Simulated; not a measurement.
# Geometry relaxation of In3GaN4 (part 1 of 2)

System: In3GaN4 (Pm, 8 atoms in the cell).
Method: DFT r2SCAN, scalar-relativistic, plane waves, PAW, no spin polarisation.

The structure was made by swapping elements on the sites of another compound; it need not be a known phase. It belongs to a series of runs on one base structure; here: Al -> In on all its sites, cell and atoms relaxed. Figures and captions count atoms from 1; the log counts them from 0 in places.

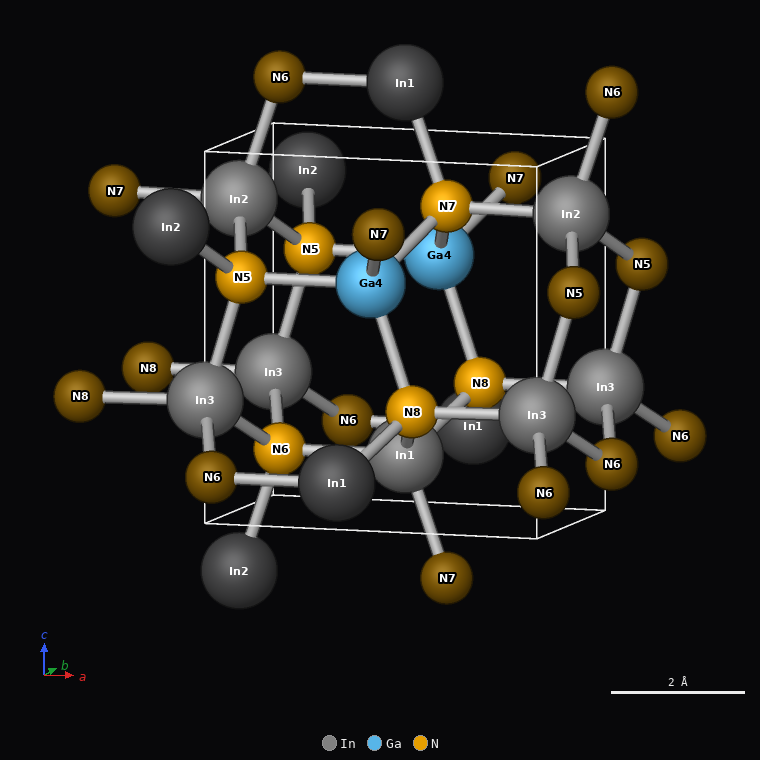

Fig. 1: The starting structure (ball-and-stick view of the cell of the calculation, seen slightly off an axis; neighbours outside the cell are drawn fainter; atoms are numbered from 1 in the order of the input). An atom can appear more than once, as a periodic image.

**The input**
```yaml
crystal:
  lattice:
    - [5.298463967, 0.0, 6.41133e-05]
    - [0.0, 3.2864546673, 0.0]
    - [-0.0034608172, 0.0, 5.6900167803]
  atoms:
    - { symbol: In, position: [0.5002216621, 0.5, 0.1672550744] }
    - { symbol: In, position: [0.0006683705, 0.5, 0.8349019371] }
    - { symbol: In, position: [0.0010043256, 0.0, 0.3316444641] }
    - { symbol: Ga, position: [0.4994946875, 0.0, 0.6662044645] }
    - { symbol: "N", position: [0.1107069786, 0.0, 0.6663170127] }
    - { symbol: "N", position: [0.1226755896, 0.5, 0.1671322914] }
    - { symbol: "N", position: [0.6254135995, 0.5, 0.8406810062] }
    - { symbol: "N", position: [0.6234137865, 0.0, 0.3258647496] }
basis:
  ecutwfc: 500
kpoints:
  mp_grid: { grid: [4, 6, 4] }
hamiltonian:
  xc: r2scan
scf:
  occupations: { method: gaussian, width: 0.1 }
output:
  forces: true
  stress: true
  eigenvalues: true
relax:
  adjacent_minimum: "off"
  f_tol: 0.05
  max_steps: 60
  cell: { stress_tol: 0.5 }
```

Hardware: 2 threads of Oxide Virtual Turin-like (Zen 5), 32 GiB of memory available, shared host.

Launch command:
```bash
dft run input.yaml --threads 2 --pin off --max-ram 5120MiB --backend cpu --events-out ev --progress --plain --runs-dir out
```

**The program's output**
```
Engine: dft, x86_64-unknown-linux-gnu
Pseudopotentials: kind: paw
Pseudopotential: In, paw, valence charge 13, recommended cutoff 500 eV (meta_gga), In.paw
Pseudopotential: Ga, paw, valence charge 13, recommended cutoff 500 eV (meta_gga), Ga.paw
Pseudopotential: N, paw, valence charge 5, recommended cutoff 500 eV (meta_gga), N.paw
Functional definition: r2SCAN
  parameter k0 = 0.174
  parameter k1 = 0.065
  parameter a1 = 4.9479
  exchange = r2scan_x(k0 = k0, k1 = k1, a1 = a1)
  correlation = r2scan_c
Crystal: 8 atoms, lattice volume = 99.081 Å³
Basis set: ecut = 500 eV, 2493 PW (Γ), exchange–correlation on 160×96×180 points (64 copies of the dense FFT grid, shifted against one another)
Bands: 44, of which v1, the nominal top of the filled ones, is band 36 counted from 1 (35 counted from 0)
Symmetry: 2 space group operations
Space group: Pm (ITA 6), of the structure as read, at distance tolerance 4.6e-5 Å
k-points: 40 of 96 (time reversal used)
Non-local potential: In, projectors of the file, l = 0: 2, l = 1: 2, l = 2: 2, l = 3: 2
Non-local potential: Ga, projectors of the file, l = 0: 2, l = 1: 2, l = 2: 3, l = 3: 1
Non-local potential: N, projectors of the file, l = 0: 2, l = 1: 2, l = 2: 1
PAW form: soft (Blöchl's): semilocal exchange-correlation on the pseudo side does not see the compensation charge
PAW frozen core: In, regenerated for the run's functional (the file was generated under x = pbe(κ = 0.804, μ = 0.2195149727645171), c = pbe(β = 0.06672455060314922))
PAW frozen core: Ga, regenerated for the run's functional (the file was generated under x = pbe(κ = 0.804, μ = 0.2195149727645171), c = pbe(β = 0.06672455060314922))
PAW frozen core: N, regenerated for the run's functional (the file was generated under x = pbe(κ = 0.804, μ = 0.2195149727645171), c = pbe(β = 0.06672455060314922))
PAW one-centre angular grid: In, 590 points (default); XC on 289 of its mesh's 2783 points in the sphere
PAW one-centre angular grid: Ga, 590 points (default); XC on 160 Gauss nodes
PAW one-centre angular grid: N, 302 points (default); XC on 160 Gauss nodes
Initial density: superposition of atomic densities (neutral atoms: chi_scale 0, normalization atom), corrected by the library's trained network
Initial wavefunctions: pseudopotential atomic-orbital guess
Functional: x = r2scan, c = r2scan; τ floored in thin density (d = 2e-4 eV/Å³)
SCF iter   1: F=—  HF=-22163.507603 eV  |F-HF|=—  |Δ(HF+E_count)|=         —  Δρ=1.06e-2  dr2=5.69e-2  dr2_τ=5.40e-1  ethr=1.77e-3  ⟨swp⟩=6.5  Hψ=7835  notcnv=0  defer=4
preconditioner: auto → Resta (q_TF=auto, 2.587 Å⁻¹)  ε∞=4.4  [insulator: Δε(μ)=0.853 eV  Ē_g=17.100 eV  σ=0.100 eV  W_gap=1.00  n_scr=34 (ndim 8)  ℏωp=31.7 eV  f_vac=0.003  D(μ)=0.00/eV (n_scr^D=0)  ε∞_Penn≈4.4]
SCF iter   2: F=—  HF=-22163.672466 eV  |F-HF|=—  |Δ(HF+E_count)|=   1.65e-1  Δρ=5.85e-3  dr2=2.26e-2  dr2_τ=6.87e-4  ethr=7.90e-5  ⟨swp⟩=2.0  Hψ=3703  notcnv=0  defer=137
SCF iter   3: F=—  HF=-22163.671176 eV  |F-HF|=—  |Δ(HF+E_count)|=   1.29e-3  Δρ=2.48e-3  dr2=2.64e-3  dr2_τ=5.69e-4  ethr=3.14e-5  ⟨swp⟩=2.0  Hψ=2903  notcnv=0  defer=137
SCF iter   4: F=—  HF=-22163.670727 eV  |F-HF|=—  |Δ(HF+E_count)|=   4.49e-4  Δρ=5.72e-4  dr2=1.63e-4  dr2_τ=1.42e-5  ethr=3.67e-6  ⟨swp⟩=2.0  Hψ=2798  notcnv=0  defer=137
SCF iter   5: F=—  HF=-22163.670795 eV  |F-HF|=—  |Δ(HF+E_count)|=   6.79e-5  Δρ=2.16e-4  dr2=5.17e-5  dr2_τ=5.45e-6  ethr=2.26e-7  ⟨swp⟩=2.0  Hψ=2952  notcnv=0  defer=137
SCF iter   6: F=—  HF=-22163.670789 eV  |F-HF|=—  |Δ(HF+E_count)|=   5.91e-6  Δρ=7.27e-5  dr2=5.04e-6  dr2_τ=1.49e-7  ethr=7.18e-8  ⟨swp⟩=2.0  Hψ=2905  notcnv=0  defer=137
SCF iter   7: F=—  HF=-22163.670791 eV  |F-HF|=—  |Δ(HF+E_count)|=   2.53e-6  Δρ=2.21e-5  dr2=4.38e-7  dr2_τ=3.16e-8  ethr=6.99e-9  ⟨swp⟩=2.0  Hψ=3063  notcnv=0  defer=137
SCF iter   8: F=-22163.670791 eV  HF=-22163.670791 eV  |F-HF|=2.61e-8  |Δ(HF+E_count)|=   2.62e-9  Δρ=7.04e-6  dr2=5.09e-8  dr2_τ=3.33e-9  ethr=1.39e-10  ⟨swp⟩=10.9  Hψ=7438  notcnv=0
SCF 1 converged in 8 iterations: F = -22163.670791 eV  dr2 = 5.09e-8
  greatest PAW one-centre occupation: 0.995 electrons in one spin orbital (limit 2), on the Ga atom at site 3 (counted from 0), in its partial waves of l = 2
relax step   1: F+E_penalty+E_count = -22163.67079128 eV  Δ(F+E_penalty+E_count) = +0.000e0 eV  max|allowed force component| = 4.078e0 eV/Å  Δτ_max = 0.0000 Å  P = +38.751 GPa  Ω = 99.081 Å³  (8 SCF iters, dr2 threshold 1.00e-7 eV, accepted)
Crystal: 8 atoms, lattice volume = 113.755 Å³
Basis set: ecut = 500 eV, 2885 PW (Γ), exchange–correlation on 160×96×180 points (64 copies of the dense FFT grid, shifted against one another)
Initial density: handed on by an earlier stage of this run
Initial wavefunctions: those handed on with the density
iter 1 solved again at ethr=1.25e-3 eV; its pass at ethr=3.10e-3 eV (dr2=9.01e-1 eV) is discarded
SCF iter   1: F=—  HF=-22165.337647 eV  |F-HF|=—  |Δ(HF+E_count)|=         —  Δρ=2.44e-2  dr2=9.03e-1  dr2_τ=2.19e0  ethr=1.25e-3  ⟨swp⟩=1.1  Hψ=11110  notcnv=0
preconditioner: auto → Resta (q_TF=auto, 2.528 Å⁻¹)  ε∞=4.4  [insulator: Δε(μ)=0.132 eV  Ē_g=16.017 eV  σ=0.100 eV  W_gap=0.64  n_scr=38 (ndim 8)  ℏωp=29.5 eV  f_vac=0.033  D(μ)=0.22/eV (n_scr^D=0)  ε∞_Penn≈4.4]
SCF iter   2: F=—  HF=-22166.434231 eV  |F-HF|=—  |Δ(HF+E_count)|=    1.10e0  Δρ=9.47e-3  dr2=1.32e-1  dr2_τ=8.52e-3  ethr=1.25e-3  ⟨swp⟩=3.0  Hψ=2851  notcnv=0
SCF iter   3: F=—  HF=-22166.418752 eV  |F-HF|=—  |Δ(HF+E_count)|=   1.55e-2  Δρ=4.05e-3  dr2=1.45e-2  dr2_τ=1.64e-3  ethr=1.84e-4  ⟨swp⟩=2.1  Hψ=3009  notcnv=0  defer=12
SCF iter   4: F=—  HF=-22166.418465 eV  |F-HF|=—  |Δ(HF+E_count)|=   2.87e-4  Δρ=1.53e-3  dr2=3.42e-3  dr2_τ=3.55e-4  ethr=2.01e-5  ⟨swp⟩=2.0  Hψ=2517  notcnv=0  defer=12
SCF iter   5: F=—  HF=-22166.418620 eV  |F-HF|=—  |Δ(HF+E_count)|=   1.55e-4  Δρ=4.54e-4  dr2=2.86e-4  dr2_τ=3.07e-5  ethr=4.75e-6  ⟨swp⟩=2.1  Hψ=2439  notcnv=0  defer=12
SCF iter   6: F=—  HF=-22166.418627 eV  |F-HF|=—  |Δ(HF+E_count)|=   7.14e-6  Δρ=2.21e-4  dr2=4.30e-5  dr2_τ=4.02e-6  ethr=3.97e-7  ⟨swp⟩=2.0  Hψ=3137  notcnv=0  defer=12
SCF iter   7: F=—  HF=-22166.418620 eV  |F-HF|=—  |Δ(HF+E_count)|=   7.90e-6  Δρ=7.24e-5  dr2=5.79e-6  dr2_τ=2.65e-7  ethr=5.97e-8  ⟨swp⟩=2.0  Hψ=3101  notcnv=0  defer=12
SCF iter   8: F=-22166.418620 eV  HF=-22166.418620 eV  |F-HF|=2.88e-8  |Δ(HF+E_count)|=   3.58e-7  Δρ=2.75e-5  dr2=6.11e-7  dr2_τ=7.23e-8  ethr=1.11e-9  ⟨swp⟩=9.2  Hψ=9995  notcnv=0
SCF 2 converged in 8 iterations: F = -22166.418620 eV  dr2 = 6.11e-7
relax step   2: F+E_penalty+E_count = -22166.41861986 eV  Δ(F+E_penalty+E_count) = -2.748e0 eV  max|allowed force component| = 1.068e0 eV/Å  Δτ_max = 0.1535 Å  P = +3.039 GPa  Ω = 113.755 Å³  energy of the carried Pulay correction = -6.044e-3 eV  (8 SCF iters, dr2 threshold 8.00e-7 eV, accepted)
Crystal: 8 atoms, lattice volume = 115.029 Å³
Basis set: ecut = 500 eV, 2905 PW (Γ), exchange–correlation on 160×96×180 points (64 copies of the dense FFT grid, shifted against one another)
iter 1 solved again at ethr=4.12e-5 eV; its pass at ethr=3.10e-3 eV (dr2=2.96e-2 eV) is discarded
SCF iter   1: F=—  HF=-22166.492222 eV  |F-HF|=—  |Δ(HF+E_count)|=         —  Δρ=5.16e-3  dr2=3.02e-2  dr2_τ=2.07e-1  ethr=4.12e-5  ⟨swp⟩=2.0  Hψ=10040  notcnv=0
preconditioner: auto → Resta (q_TF=auto, 2.523 Å⁻¹)  ε∞=4.4  [insulator: Δε(μ)=0.320 eV  Ē_g=16.043 eV  σ=0.100 eV  W_gap=0.98  n_scr=38 (ndim 8)  ℏωp=29.4 eV  f_vac=0.013  D(μ)=0.02/eV (n_scr^D=0)  ε∞_Penn≈4.4]
SCF iter   2: F=—  HF=-22166.534853 eV  |F-HF|=—  |Δ(HF+E_count)|=   4.26e-2  Δρ=2.55e-3  dr2=6.40e-3  dr2_τ=2.01e-4  ethr=4.12e-5  ⟨swp⟩=2.0  Hψ=3520  notcnv=0
SCF iter   3: F=—  HF=-22166.534405 eV  |F-HF|=—  |Δ(HF+E_count)|=   4.48e-4  Δρ=8.04e-4  dr2=6.82e-4  dr2_τ=7.19e-5  ethr=8.88e-6  ⟨swp⟩=2.0  Hψ=3046  notcnv=0
SCF iter   4: F=—  HF=-22166.534431 eV  |F-HF|=—  |Δ(HF+E_count)|=   2.60e-5  Δρ=2.88e-4  dr2=8.53e-5  dr2_τ=1.07e-5  ethr=9.47e-7  ⟨swp⟩=2.0  Hψ=3156  notcnv=0
SCF iter   5: F=—  HF=-22166.534454 eV  |F-HF|=—  |Δ(HF+E_count)|=   2.25e-5  Δρ=1.10e-4  dr2=1.21e-5  dr2_τ=6.50e-7  ethr=1.18e-7  ⟨swp⟩=2.0  Hψ=3151  notcnv=0
SCF iter   6: F=—  HF=-22166.534458 eV  |F-HF|=—  |Δ(HF+E_count)|=   4.14e-6  Δρ=4.16e-5  dr2=1.84e-6  dr2_τ=3.28e-7  ethr=1.68e-8  ⟨swp⟩=2.0  Hψ=3143  notcnv=0
SCF iter   7: F=-22166.534458 eV  HF=-22166.534458 eV  |F-HF|=4.20e-8  |Δ(HF+E_count)|=   9.55e-8  Δρ=1.42e-5  dr2=1.75e-7  dr2_τ=1.49e-8  ethr=1.11e-9  ⟨swp⟩=8.0  Hψ=9559  notcnv=0
SCF 3 converged in 7 iterations: F = -22166.534458 eV  dr2 = 1.75e-7
relax step   3: F+E_penalty+E_count = -22166.53445824 eV  Δ(F+E_penalty+E_count) = -1.158e-1 eV  max|allowed force component| = 1.486e-1 eV/Å  Δτ_max = 0.0569 Å  P = +0.717 GPa  Ω = 115.029 Å³  energy of the carried Pulay correction = -6.530e-3 eV  (7 SCF iters, dr2 threshold 8.00e-7 eV, accepted)
Crystal: 8 atoms, lattice volume = 115.575 Å³
Basis set: ecut = 500 eV, 2929 PW (Γ), exchange–correlation on 160×96×180 points (64 copies of the dense FFT grid, shifted against one another)
iter 1 solved again at ethr=6.83e-6 eV; its pass at ethr=3.10e-3 eV (dr2=4.91e-3 eV) is discarded
SCF iter   1: F=—  HF=-22166.526431 eV  |F-HF|=—  |Δ(HF+E_count)|=         —  Δρ=2.32e-3  dr2=4.88e-3  dr2_τ=3.11e-2  ethr=6.83e-6  ⟨swp⟩=2.0  Hψ=9678  notcnv=0
preconditioner: auto → Resta (q_TF=auto, 2.521 Å⁻¹)  ε∞=4.3  [insulator: Δε(μ)=0.350 eV  Ē_g=16.023 eV  σ=0.100 eV  W_gap=0.99  n_scr=38 (ndim 8)  ℏωp=29.3 eV  f_vac=0.012  D(μ)=0.01/eV (n_scr^D=0)  ε∞_Penn≈4.3]
SCF iter   2: F=—  HF=-22166.538414 eV  |F-HF|=—  |Δ(HF+E_count)|=   1.20e-2  Δρ=1.13e-3  dr2=1.19e-3  dr2_τ=6.28e-5  ethr=6.78e-6  ⟨swp⟩=2.0  Hψ=3200  notcnv=0
SCF iter   3: F=—  HF=-22166.538353 eV  |F-HF|=—  |Δ(HF+E_count)|=   6.02e-5  Δρ=4.78e-4  dr2=2.88e-4  dr2_τ=2.96e-5  ethr=1.65e-6  ⟨swp⟩=2.0  Hψ=2687  notcnv=0
SCF iter   4: F=—  HF=-22166.538345 eV  |F-HF|=—  |Δ(HF+E_count)|=   8.72e-6  Δρ=2.39e-4  dr2=6.79e-5  dr2_τ=1.16e-5  ethr=4.01e-7  ⟨swp⟩=2.0  Hψ=2965  notcnv=0
SCF iter   5: F=—  HF=-22166.538341 eV  |F-HF|=—  |Δ(HF+E_count)|=   3.75e-6  Δρ=5.07e-5  dr2=3.67e-6  dr2_τ=3.10e-7  ethr=9.43e-8  ⟨swp⟩=2.0  Hψ=3077  notcnv=0
SCF iter   6: F=—  HF=-22166.538342 eV  |F-HF|=—  |Δ(HF+E_count)|=   7.01e-7  Δρ=2.58e-5  dr2=8.13e-7  dr2_τ=1.02e-7  ethr=1.11e-9  ⟨swp⟩=8.1  Hψ=9541  notcnv=0
SCF iter   7: F=-22166.538342 eV  HF=-22166.538342 eV  |F-HF|=1.85e-8  |Δ(HF+E_count)|=   3.56e-8  Δρ=7.84e-6  dr2=6.70e-8  dr2_τ=6.38e-9  ethr=1.11e-9  ⟨swp⟩=6.0  Hψ=8260  notcnv=0
SCF 4 converged in 7 iterations: F = -22166.538342 eV  dr2 = 6.70e-8
relax step   4: F+E_penalty+E_count = -22166.53834158 eV  Δ(F+E_penalty+E_count) = -3.883e-3 eV  max|allowed force component| = 8.459e-2 eV/Å  Δτ_max = 0.0192 Å  P = +0.074 GPa  Ω = 115.575 Å³  energy of the carried Pulay correction = -6.737e-3 eV  (7 SCF iters, dr2 threshold 8.00e-7 eV, accepted)
Crystal: 8 atoms, lattice volume = 115.600 Å³
iter 1 solved again at ethr=1.08e-6 eV; its pass at ethr=3.10e-3 eV (dr2=7.74e-4 eV) is discarded
SCF iter   1: F=—  HF=-22166.537333 eV  |F-HF|=—  |Δ(HF+E_count)|=         —  Δρ=9.76e-4  dr2=7.95e-4  dr2_τ=5.32e-3  ethr=1.08e-6  ⟨swp⟩=2.1  Hψ=8255  notcnv=0
preconditioner: auto → Resta (q_TF=auto, 2.521 Å⁻¹)  ε∞=4.3  [insulator: Δε(μ)=0.344 eV  Ē_g=16.020 eV  σ=0.100 eV  W_gap=0.99  n_scr=38 (ndim 8)  ℏωp=29.3 eV  f_vac=0.012  D(μ)=0.01/eV (n_scr^D=0)  ε∞_Penn≈4.3]
SCF iter   2: F=—  HF=-22166.539414 eV  |F-HF|=—  |Δ(HF+E_count)|=   2.08e-3  Δρ=4.53e-4  dr2=1.68e-4  dr2_τ=1.15e-5  ethr=1.08e-6  ⟨swp⟩=2.0  Hψ=3200  notcnv=0
SCF iter   3: F=—  HF=-22166.539412 eV  |F-HF|=—  |Δ(HF+E_count)|=   2.14e-6  Δρ=1.95e-4  dr2=4.40e-5  dr2_τ=2.82e-6  ethr=2.33e-7  ⟨swp⟩=2.2  Hψ=2272  notcnv=0
SCF iter   4: F=—  HF=-22166.539413 eV  |F-HF|=—  |Δ(HF+E_count)|=   1.66e-6  Δρ=1.15e-4  dr2=1.59e-5  dr2_τ=2.68e-6  ethr=6.12e-8  ⟨swp⟩=2.0  Hψ=2331  notcnv=0
SCF iter   5: F=—  HF=-22166.539411 eV  |F-HF|=—  |Δ(HF+E_count)|=   2.43e-6  Δρ=1.91e-5  dr2=5.44e-7  dr2_τ=1.73e-8  ethr=2.20e-8  ⟨swp⟩=2.0  Hψ=2876  notcnv=0
SCF iter   6: F=-22166.539411 eV  HF=-22166.539411 eV  |F-HF|=1.64e-7  |Δ(HF+E_count)|=   1.09e-7  Δρ=9.97e-6  dr2=1.16e-7  dr2_τ=1.09e-8  ethr=6.21e-10  ⟨swp⟩=7.3  Hψ=9335  notcnv=0
SCF 5 converged in 6 iterations: F = -22166.539411 eV  dr2 = 1.16e-7
relax step   5: F+E_penalty+E_count = -22166.53941090 eV  Δ(F+E_penalty+E_count) = -1.069e-3 eV  max|allowed force component| = 1.258e-2 eV/Å  Δτ_max = 0.0081 Å  P = +0.010 GPa  Ω = 115.600 Å³  energy of the carried Pulay correction = -6.746e-3 eV  (6 SCF iters, dr2 threshold 4.47e-7 eV, accepted)
Basis set: ecut = 500 eV, 2929 PW (Γ), exchange–correlation on 180×108×180 points (64 copies of the dense FFT grid, shifted against one another)
Initial wavefunctions: pseudopotential atomic-orbital guess (no wavefunctions were taken with the density)
iter 1 solved again at ethr=4.62e-8 eV; its pass at ethr=3.10e-3 eV (dr2=3.33e-5 eV) is discarded
SCF iter   1: F=—  HF=-22166.549370 eV  |F-HF|=—  |Δ(HF+E_count)|=         —  Δρ=3.97e-4  dr2=1.88e-5  dr2_τ=3.72e-5  ethr=4.62e-8  ⟨swp⟩=3.5  Hψ=11904  notcnv=0
preconditioner: auto → Resta (q_TF=auto, 2.521 Å⁻¹)  ε∞=4.3  [insulator: Δε(μ)=0.344 eV  Ē_g=16.021 eV  σ=0.100 eV  W_gap=0.99  n_scr=38 (ndim 8)  ℏωp=29.3 eV  f_vac=0.011  D(μ)=0.01/eV (n_scr^D=0)  ε∞_Penn≈4.3]
SCF iter   2: F=—  HF=-22166.549664 eV  |F-HF|=—  |Δ(HF+E_count)|=   2.94e-4  Δρ=2.26e-4  dr2=1.11e-5  dr2_τ=7.68e-6  ethr=2.61e-8  ⟨swp⟩=2.0  Hψ=3167  notcnv=0
SCF iter   3: F=—  HF=-22166.549736 eV  |F-HF|=—  |Δ(HF+E_count)|=   7.22e-5  Δρ=5.26e-5  dr2=6.24e-7  dr2_τ=5.41e-7  ethr=1.54e-8  ⟨swp⟩=2.0  Hψ=3013  notcnv=0
SCF iter   4: F=—  HF=-22166.549741 eV  |F-HF|=—  |Δ(HF+E_count)|=   5.05e-6  Δρ=9.47e-6  dr2=5.82e-8  dr2_τ=9.21e-9  ethr=8.67e-10  ⟨swp⟩=2.0  Hψ=3200  notcnv=0
SCF iter   5: F=-22166.549742 eV  HF=-22166.549742 eV  |F-HF|=4.99e-9  |Δ(HF+E_count)|=   3.64e-8  Δρ=2.55e-6  dr2=4.92e-9  dr2_τ=1.35e-9  ethr=1.11e-11  ⟨swp⟩=3.9  Hψ=7762  notcnv=0
SCF 6 converged in 5 iterations: F = -22166.549742 eV  dr2 = 4.92e-9
relax step   6: F+E_penalty+E_count = -22166.54974153 eV  Δ(F+E_penalty+E_count) = -1.033e-2 eV  max|allowed force component| = 1.266e-2 eV/Å  Δτ_max = 0.0000 Å  P = +0.103 GPa  Ω = 115.600 Å³  stress off target by 1.40e-1 GPa  SCF on the basis re-selected at this cell (its energy is not comparable with the rows above)  (5 SCF iters)
```

The r2SCAN cell relaxation behind this (8 atoms in its input) took 93 s on 2 threads of virtual AMD Turin (Zen 5). The machine was shared with other jobs. The program was a development build.
